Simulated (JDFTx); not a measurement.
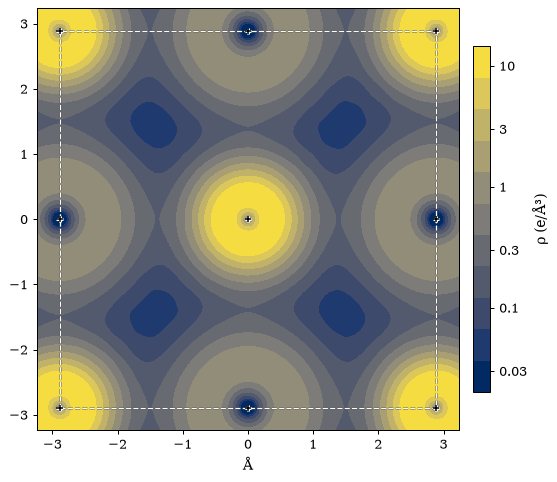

The valence pseudo-density on a plane through atoms (crosses mark nuclei in the plane).

These are results of JDFTx 1.7.0 (patched build), Kohn-Sham DFT of a periodic cell, PBEsol, PseudoDojo-SR-PBEsol-0.4.1-standard, not measurements.

Candidates:
A. Si, a = 3.83 Å, b = 3.83 Å, c = 6.33 Å, α = 90.00°, β = 90.00°, γ = 120.00°. Space group P6₃/mmc; a cell that goes back to a database of computed crystals (as listed there, or changed since), not necessarily the ambient phase.
B. BaTiO₃, a = 4.08 Å, b = 4.08 Å, c = 4.08 Å, α = 90.00°, β = 90.00°, γ = 90.00°. Space group Pm-3m; computed pressure about −12 GPa in this cell.
C. AgBr, a = 5.78 Å, b = 5.78 Å, c = 5.78 Å, α = 90.00°, β = 90.00°, γ = 90.00°. Space group Fm-3m; computed pressure about −3 GPa in this cell.

Question: Which system is this?

Answer: Candidate C: AgBr on the (010) plane of the conventional cell, which holds Ag and Br. Ag–Br (2.89 Å): ρ is about 0.22 e/Å³ halfway.

Wall time of the runs: PBEsol single point (4 atoms), 19 s; PBEsol equation of state (2 runs, 2 to 5 atoms), 75 s to 1.9 min each. They ran on one thread of various AMD EPYC and Intel Xeon processors. The times give a sense of scale, and aren't a controlled comparison. The hosts were shared with other jobs.
